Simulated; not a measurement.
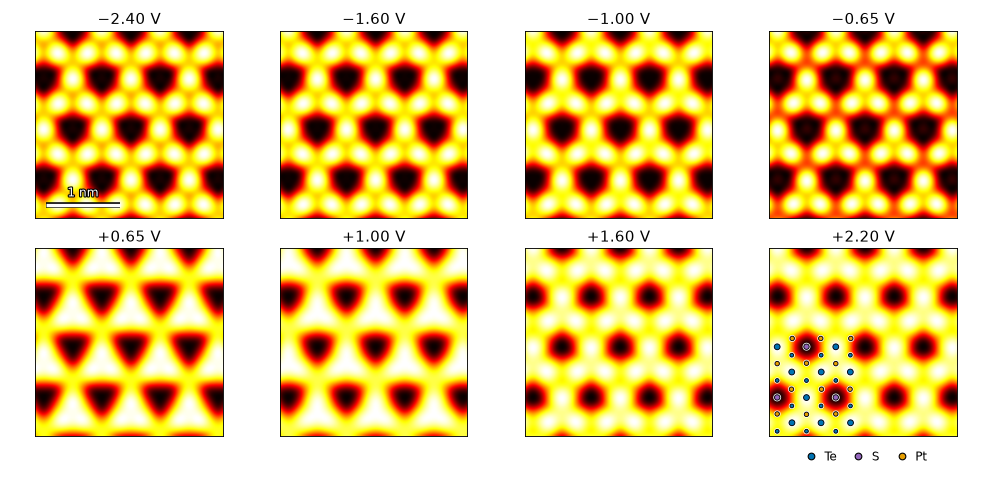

Constant-current images of monolayer Te2Pt with one S in place of Te in a 2 × 2 cell at 8 sample biases, each on its own colour scale; the last has the atoms seen from above drawn over one corner (deeper ones smaller).

Tersoff–Hamann simulation (s-wave tip); biases are sample biases. Zero bias is put in the middle of the gap by convention. Bias windows are sharp sums over the levels of the k mesh.

Theory: DFT PBE+D3(BJ), scalar-relativistic, plane waves, PAW. Cutoff 420 eV, 9 × 9 k-points, Gaussian smearing 0.05 eV, dipole correction. The defects repeat every 7.9 Å and interact. No spin polarisation (the relaxation was started with spin and lost its moment; a magnetic state may still lie lower). Spin–orbit coupling is left out; with Te and Pt it can shift levels and gaps.

### How do the images change with bias?

```
   bias  set point (e/Å³)  corrugation                                                                                   brightest over
−2.40 V        8.7 × 10⁻⁶        48 pm                                                                                     top Te atoms
−1.60 V        7.9 × 10⁻⁶        45 pm                                                                                     top Te atoms
−1.00 V        6.3 × 10⁻⁶        41 pm                                                                                     top Te atoms
−0.65 V        2.6 × 10⁻⁶        35 pm                                                                                     top Te atoms
+0.65 V        3.8 × 10⁻⁶        43 pm  points just beside the top Te atoms and Pt atoms 1.4 Å below the top plane away from the dopant
+1.00 V        9.4 × 10⁻⁶        62 pm                                          Pt atoms 1.4 Å below the top plane away from the dopant
+1.60 V        1.8 × 10⁻⁵        79 pm                                                                                     top Te atoms
+2.20 V        1.9 × 10⁻⁵        80 pm                                                                                     top Te atoms
```

On its k mesh the sheet has a gap of 0.82 eV, inside which this model gives no current; semilocal functionals usually make such gaps too small.

Time and hardware: 3 timed runs behind this (inputs of 3 to 12 atoms) took 11 s to 2.2 min of wall time each, on 4 threads of Intel Xeon 6975P-C (Granite Rapids). Among them: PBE+D3(BJ) relaxation, 2.2 min. Launch command: `dft run input.yaml --threads 4 --pin off --max-ram 8847MiB --backend cpu --events-out ev --progress --plain --runs-dir out`. The hosts were shared with other jobs. The program was a development build.
